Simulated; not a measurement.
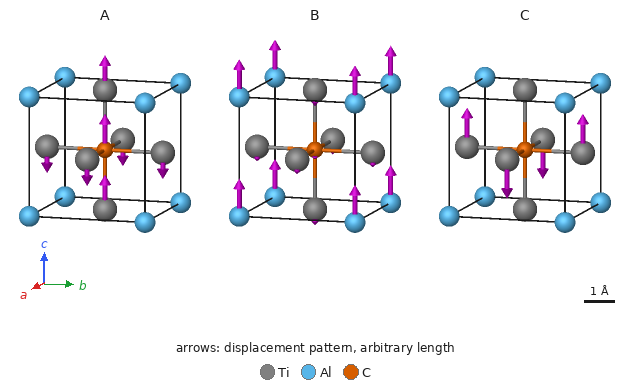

Modes of crystalline Ti3AlC at 0.98 times its rest volume, space group Pm-3m (No. 221), at the zone centre (one member of each degenerate set). Displacements are drawn as purple arrows; their common scale and sign are arbitrary. A ball-and-stick model of the cell of the calculation, seen slightly off an axis. Only the shorter bonds are drawn.

All numbers below come from DFT PBEsol, scalar-relativistic, plane waves, PAW.

The frequencies depend somewhat on the k-mesh and the smearing.

**Which are infrared-active and which Raman-active?**

A is T₁u, infrared-active by symmetry (235 cm⁻¹). B is T₁u, infrared-active by symmetry (270 cm⁻¹). C is T₂u, silent by symmetry (neither infrared- nor Raman-active) (269 cm⁻¹). The crystal has a centre of inversion, so no mode is both. In a metal the free carriers screen the infrared response.

Time and hardware: the PBEsol phonon run behind this took 31 s on 2 threads of Intel Xeon 6975P-C (Granite Rapids), with a peak memory of 1.2 GiB. The host was shared with other jobs. The program was a development build.
